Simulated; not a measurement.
## Geometry relaxation, with input and output: Mo (part 1 of 3)

The run: geometry relaxation of Mo (defect cell, 31 atoms in the cell). Method and program: DFT PBEsol, scalar-relativistic, plane waves, PAW, no spin polarisation.

The structure derives from a Materials Project entry. It belongs to a series of runs on one base structure; here: Mo vacancy (site a), charge +0, atoms relaxed at the host's cell. Figures and captions count atoms from 1; the log counts them from 0 in places.

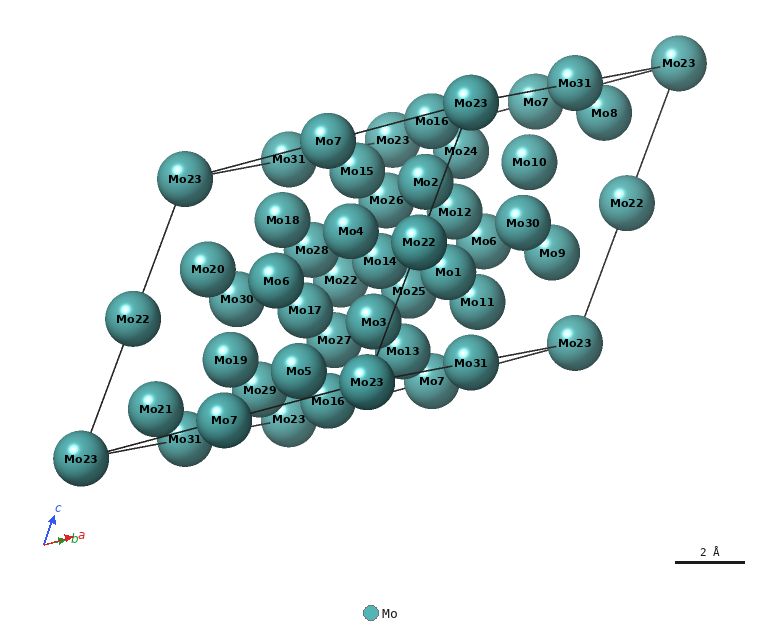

**Figure 1.** The structure as given in the input (spheres-only view of the cell of the calculation, seen at an oblique angle; atoms are numbered from 1 in the order of the input).

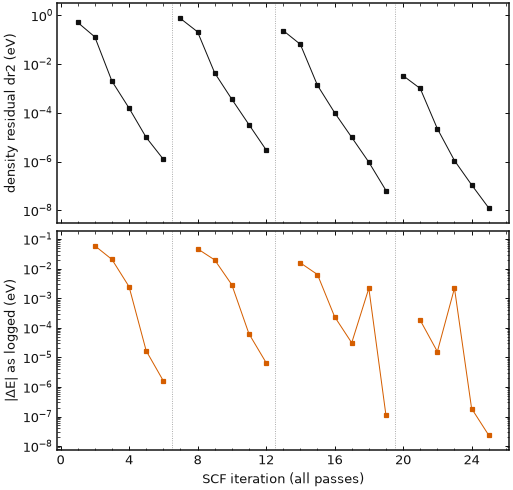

**Figure 2.** Convergence of the self-consistent field: density residual dr2 and size of the energy change against the SCF iteration. The dotted lines part the SCF passes of the relaxation: geometry steps, rejected trials and re-solves on a re-selected basis. The passes take 6, 6, 7 and 6 iterations.

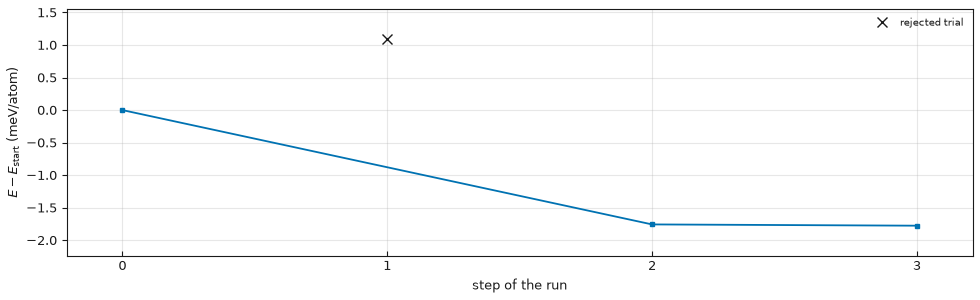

**Figure 3.** Progress of the relaxation, step by step (the first geometry is step 0 here and step 1 in the log).

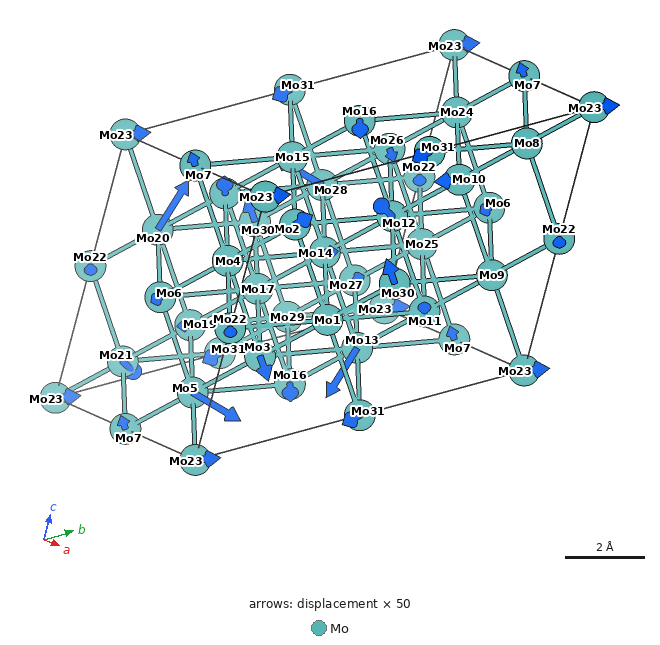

**Figure 4.** The starting structure with the displacements as blue arrows, magnified 50 times (ball-and-stick view of the cell of the calculation, seen slightly off an axis). After 3 geometry steps the energy has fallen by 1.8 meV per atom. The largest force component goes from 0.4 to 0.0057 eV/Å. The line search rejected the trial step at point 1 (counted from 0) and went back. The largest moves, 0.030 Å, are those of Mo5, Mo12, Mo13, Mo20, Mo21 and Mo28. The cell stays as it was. Distances before and after: Mo10–Mo12 2.710 → 2.688 Å, Mo11–Mo12 2.710 → 2.725 Å, Mo11–Mo25 2.710 → 2.702 Å, Mo10–Mo24 2.710 → 2.715 Å. (Atoms are counted from 1 in the order of the input.)

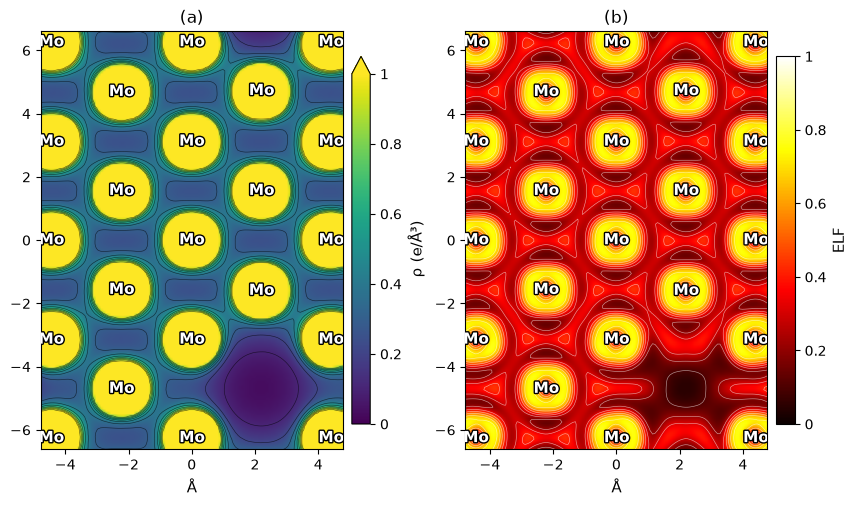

**Figure 5.** (a) valence charge density (pseudo); (b) ELF on the (011̄) plane of the calculation cell. The section cuts through Mo sites. Mo–Mo (2.69 Å): the density is about 0.41 e/Å³ at the midpoint; the ELF is about 0.30 at the midpoint; no localised pair between them. Away from the nuclei the density in this plane falls to 0.03 e/Å³ at its lowest. The strong features right at Mo lie inside the PAW spheres (semicore, d or f shells) and say nothing about bonding. The plotted fields are those of the smooth pseudo-waves, so they aren't physical inside the PAW spheres.

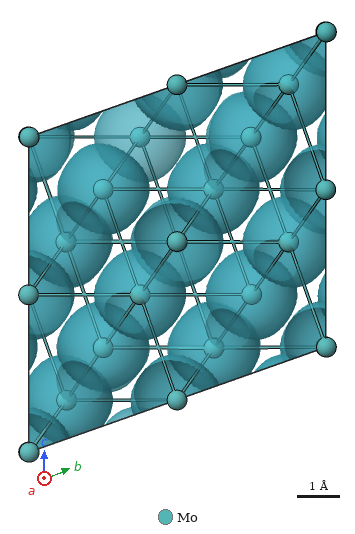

**Figure 6.** Isosurface of the valence pseudo-density at 0.5 e/Å³ (cyan), seen along the a axis. Sticks mark near contacts. The outline is the calculation cell. At this value the density breaks into separate islands; it holds about 75 % of the electrons treated as valence (semicore included). It is pinched off along the Mo–Mo (2.69 Å) contacts. On the grid the lowest density along these lines, outside the cores, is 0.41 e/Å³ (Mo–Mo, 2.69 Å).

The input that produced these results follows, with the program's output.

Input
```yaml
crystal:
  lattice:
    - [-6.258679926, 0.0, -6.258679926]
    - [-6.258679926, 6.258679926, 0.0]
    - [0.0, 6.258679926, -6.258679926]
  atoms:
    - { symbol: Mo, position: [0.875, 0.375, 0.375] }
    - { symbol: Mo, position: [0.75, 0.25, 0.75] }
    - { symbol: Mo, position: [0.75, 0.25, 0.25] }
    - { symbol: Mo, position: [0.625, 0.125, 0.625] }
    - { symbol: Mo, position: [0.625, 0.125, 0.125] }
    - { symbol: Mo, position: [0.5, 0.0, 0.5] }
    - { symbol: Mo, position: [0.5, 0.0, 0.0] }
    - { symbol: Mo, position: [0.875, 0.875, 0.875] }
    - { symbol: Mo, position: [0.875, 0.875, 0.375] }
    - { symbol: Mo, position: [0.75, 0.75, 0.75] }
    - { symbol: Mo, position: [0.75, 0.75, 0.25] }
    - { symbol: Mo, position: [0.625, 0.625, 0.625] }
    - { symbol: Mo, position: [0.625, 0.625, 0.125] }
    - { symbol: Mo, position: [0.5, 0.5, 0.5] }
    - { symbol: Mo, position: [0.375, 0.375, 0.875] }
    - { symbol: Mo, position: [0.5, 0.5, 0.0] }
    - { symbol: Mo, position: [0.375, 0.375, 0.375] }
    - { symbol: Mo, position: [0.25, 0.25, 0.75] }
    - { symbol: Mo, position: [0.25, 0.25, 0.25] }
    - { symbol: Mo, position: [0.125, 0.125, 0.625] }
    - { symbol: Mo, position: [0.125, 0.125, 0.125] }
    - { symbol: Mo, position: [0.0, 0.0, 0.5] }
    - { symbol: Mo, position: [0.0, 0.0, 0.0] }
    - { symbol: Mo, position: [0.375, 0.875, 0.875] }
    - { symbol: Mo, position: [0.375, 0.875, 0.375] }
    - { symbol: Mo, position: [0.25, 0.75, 0.75] }
    - { symbol: Mo, position: [0.25, 0.75, 0.25] }
    - { symbol: Mo, position: [0.125, 0.625, 0.625] }
    - { symbol: Mo, position: [0.125, 0.625, 0.125] }
    - { symbol: Mo, position: [0.0, 0.5, 0.5] }
    - { symbol: Mo, position: [0.0, 0.5, 0.0] }
basis:
  ecutwfc: 420
  xc_grid: 2
kpoints:
  mp_grid: { grid: [4, 4, 4], shift: [0.0, 0.0, 0.0] }
hamiltonian:
  xc: pbesol
scf:
  occupations: { method: gaussian, width: 0.1 }
output:
  forces: true
  stress: false
  eigenvalues: true
  write_density: true
  write_potential: true
  elf: true
  volumetric_format: npy
relax:
  adjacent_minimum: "off"
  f_tol: 0.025
  max_steps: 45
```

Launch command:
```bash
dft run input.yaml --threads 4 --pin off --max-ram 8192MiB --backend cpu --events-out ev --progress --plain --runs-dir out
```

The program's output
```
Engine: dft, x86_64-unknown-linux-gnu
Pseudopotentials: kind: paw
Pseudopotential: Mo, paw, valence charge 14, recommended cutoff 420 eV (normal), Mo.paw
Functional definition: PBEsol
  exchange = pbesol_x
  correlation = pbesol_c
Crystal: 31 atoms, lattice volume = 490.318 Å³
Basis set: ecut = 420 eV, 9577 PW (Γ), exchange–correlation on 120×120×120 points (8 copies of the dense FFT grid, shifted against one another)
Bands: 261, of which v1, the nominal top of the filled ones, is band 217 counted from 1 (216 counted from 0)
Symmetry: 48 space group operations
Space group: Fm-3m (ITA 225), of the structure as read, at distance tolerance 7.9e-5 Å
k-points: 8 of 64
Non-local potential: Mo, projectors of the file, l = 0: 3, l = 1: 2, l = 2: 2, l = 3: 1
PAW form: soft (Blöchl's): semilocal exchange-correlation on the pseudo side does not see the compensation charge
PAW frozen core: Mo, regenerated for the run's functional, and the local potential with it (the file was generated under x = pbe(κ = 0.804, μ = 0.2195149727645171), c = pbe(β = 0.06672455060314922))
PAW one-centre angular grid: Mo, 590 points (default); XC on 64 Gauss nodes
Initial density: superposition of atomic densities (neutral atoms: chi_scale 0, normalization atom), corrected by the library's trained network
Initial wavefunctions: pseudopotential atomic-orbital guess
Functional: x = pbesol(κ = 0.804, μ = 0.12345679012345678), c = pbesol(β = 0.046)
SCF iter   1: F=—  HF=-151818.519536 eV  |F-HF|=—  |Δ(HF+E_count)|=         —  Δρ=7.86e-3  dr2=5.15e-1  ethr=1.77e-3  ⟨swp⟩=4.9  Hψ=6901  notcnv=0
preconditioner: auto → Kerker (q_TF=auto, 2.673 Å⁻¹)  [metal: Δε(μ)=0.040 eV  Ē_g=4.250 eV  σ=0.100 eV  W_gap=0.22  n_scr=168 (ndim 8)  ℏωp=22.9 eV  f_vac=0.002  D(μ)=20.40/eV (n_scr^D=168)]
SCF iter   2: F=—  HF=-151818.460095 eV  |F-HF|=—  |Δ(HF+E_count)|=   5.94e-2  Δρ=4.00e-3  dr2=1.31e-1  ethr=1.19e-4  ⟨swp⟩=2.0  Hψ=2710  notcnv=0
SCF iter   3: F=—  HF=-151818.439575 eV  |F-HF|=—  |Δ(HF+E_count)|=   2.05e-2  Δρ=4.88e-4  dr2=2.00e-3  ethr=3.01e-5  ⟨swp⟩=2.0  Hψ=2552  notcnv=0
SCF iter   4: F=—  HF=-151818.437120 eV  |F-HF|=—  |Δ(HF+E_count)|=   2.46e-3  Δρ=9.09e-5  dr2=1.56e-4  ethr=4.61e-7  ⟨swp⟩=2.0  Hψ=2595  notcnv=0
iter 5 did not close the SCF: its close was put off for the readings that it lacked (scf_convergence_deferred on its scf_iter line)
SCF iter   5: F=-151818.437096 eV  HF=-151818.437103 eV  |F-HF|=7.72e-6  |Δ(HF+E_count)|=   1.67e-5  Δρ=3.16e-5  dr2=9.81e-6  ethr=3.60e-8  ⟨swp⟩=2.0  Hψ=2556  notcnv=0
SCF iter   6: F=-151818.437101 eV  HF=-151818.437102 eV  |F-HF|=8.06e-7  |Δ(HF+E_count)|=   1.61e-6  Δρ=9.08e-6  dr2=1.25e-6  ethr=2.26e-9  ⟨swp⟩=12.9  Hψ=16107  notcnv=0
SCF 1 converged in 6 iterations: F = -151818.437101 eV  dr2 = 1.25e-6
  greatest PAW one-centre occupation: 0.999 electrons in one spin orbital (limit 2), on the Mo atom at site 27 (counted from 0), in its partial waves of l = 0
relax step   1: F+E_penalty+E_count = -151818.43710089 eV  Δ(F+E_penalty+E_count) = +0.000e0 eV  max|allowed force component| = 3.993e-1 eV/Å  Δτ_max = 0.0000 Å  (6 SCF iters, dr2 threshold 1.56e-5 eV, accepted)
Initial density: handed on by an earlier stage of this run
Initial wavefunctions: those handed on with the density
iter 1 solved again at ethr=1.73e-4 eV; its pass at ethr=3.10e-3 eV (dr2=7.51e-1 eV) is discarded
SCF iter   1: F=—  HF=-151818.472657 eV  |F-HF|=—  |Δ(HF+E_count)|=         —  Δρ=8.31e-3  dr2=7.46e-1  ethr=1.73e-4  ⟨swp⟩=1.6  Hψ=5641  notcnv=0  defer=241
preconditioner: auto → Kerker (q_TF=auto, 2.673 Å⁻¹)  [metal: Δε(μ)=0.013 eV  Ē_g=4.223 eV  σ=0.100 eV  W_gap=0.07  n_scr=168 (ndim 8)  ℏωp=22.9 eV  f_vac=0.001  D(μ)=22.18/eV (n_scr^D=180)]
SCF iter   2: F=—  HF=-151818.425748 eV  |F-HF|=—  |Δ(HF+E_count)|=   4.69e-2  Δρ=4.46e-3  dr2=2.11e-1  ethr=1.72e-4  ⟨swp⟩=1.2  Hψ=1847  notcnv=0  defer=241
SCF iter   3: F=—  HF=-151818.406074 eV  |F-HF|=—  |Δ(HF+E_count)|=   1.97e-2  Δρ=5.83e-4  dr2=4.35e-3  ethr=4.87e-5  ⟨swp⟩=2.0  Hψ=2337  notcnv=0  defer=241
SCF iter   4: F=—  HF=-151818.403225 eV  |F-HF|=—  |Δ(HF+E_count)|=   2.85e-3  Δρ=1.28e-4  dr2=3.62e-4  ethr=1.00e-6  ⟨swp⟩=2.0  Hψ=2761  notcnv=0  defer=241
SCF iter   5: F=—  HF=-151818.403162 eV  |F-HF|=—  |Δ(HF+E_count)|=   6.29e-5  Δρ=4.91e-5  dr2=3.29e-5  ethr=8.33e-8  ⟨swp⟩=2.0  Hψ=2519  notcnv=0  defer=241
SCF iter   6: F=-151818.403155 eV  HF=-151818.403156 eV  |F-HF|=8.24e-7  |Δ(HF+E_count)|=   6.66e-6  Δρ=1.77e-5  dr2=3.04e-6  ethr=2.30e-9  ⟨swp⟩=16.6  Hψ=18616  notcnv=0
SCF 2 converged in 6 iterations: F = -151818.403155 eV  dr2 = 3.04e-6
relax step   2: F+E_penalty+E_count = -151818.40315488 eV  Δ(F+E_penalty+E_count) = +3.395e-2 eV  max|allowed force component| = 3.302e-1 eV/Å  Δτ_max = 0.0569 Å  (6 SCF iters, dr2 threshold 9.97e-6 eV, rejected (line search))
SCF iter   1: F=—  HF=-151818.516010 eV  |F-HF|=—  |Δ(HF+E_count)|=         —  Δρ=4.87e-3  dr2=2.38e-1  ethr=6.11e-4  ⟨swp⟩=2.4  Hψ=3340  notcnv=0  defer=238
preconditioner: auto → Kerker (q_TF=auto, 2.673 Å⁻¹)  [metal: Δε(μ)=0.017 eV  Ē_g=4.226 eV  σ=0.100 eV  W_gap=0.09  n_scr=168 (ndim 8)  ℏωp=22.9 eV  f_vac=0.002  D(μ)=22.38/eV (n_scr^D=180)]
SCF iter   2: F=—  HF=-151818.500344 eV  |F-HF|=—  |Δ(HF+E_count)|=   1.57e-2  Δρ=2.60e-3  dr2=6.50e-2  ethr=5.49e-5  ⟨swp⟩=1.0  Hψ=2408  notcnv=0  defer=241
SCF iter   3: F=—  HF=-151818.494017 eV  |F-HF|=—  |Δ(HF+E_count)|=   6.33e-3  Δρ=3.50e-4  dr2=1.35e-3  ethr=1.50e-5  ⟨swp⟩=2.0  Hψ=2386  notcnv=0  defer=241
SCF iter   4: F=—  HF=-151818.493778 eV  |F-HF|=—  |Δ(HF+E_count)|=   2.38e-4  Δρ=6.85e-5  dr2=1.02e-4  ethr=3.11e-7  ⟨swp⟩=2.0  Hψ=2531  notcnv=0  defer=241
SCF iter   5: F=—  HF=-151818.493747 eV  |F-HF|=—  |Δ(HF+E_count)|=   3.11e-5  Δρ=2.55e-5  dr2=9.87e-6  ethr=2.35e-8  ⟨swp⟩=2.0  Hψ=2578  notcnv=0  defer=241
SCF iter   6: F=—  HF=-151818.491574 eV  |F-HF|=—  |Δ(HF+E_count)|=   2.17e-3  Δρ=9.58e-6  dr2=9.45e-7  ethr=2.27e-9  ⟨swp⟩=2.0  Hψ=2547  notcnv=0  defer=241
SCF iter   7: F=-151818.491574 eV  HF=-151818.491574 eV  |F-HF|=2.03e-8  |Δ(HF+E_count)|=   1.10e-7  Δρ=2.68e-6  dr2=6.50e-8  ethr=2.30e-11  ⟨swp⟩=15.0  Hψ=14951  notcnv=0
SCF 3 converged in 7 iterations: F = -151818.491574 eV  dr2 = 6.50e-8
relax step   3: F+E_penalty+E_count = -151818.49157356 eV  Δ(F+E_penalty+E_count) = -5.447e-2 eV  max|allowed force component| = 3.725e-2 eV/Å  Δτ_max = 0.0278 Å  (7 SCF iters, accepted)
```

Timing: the PBEsol relaxation behind this (31 atoms in its input) took 1.8 min of wall time on 4 threads of AMD EPYC 7R43 (Zen 3), with a peak memory of 2.8 GiB. The machine was shared with other jobs. The program was a development build.
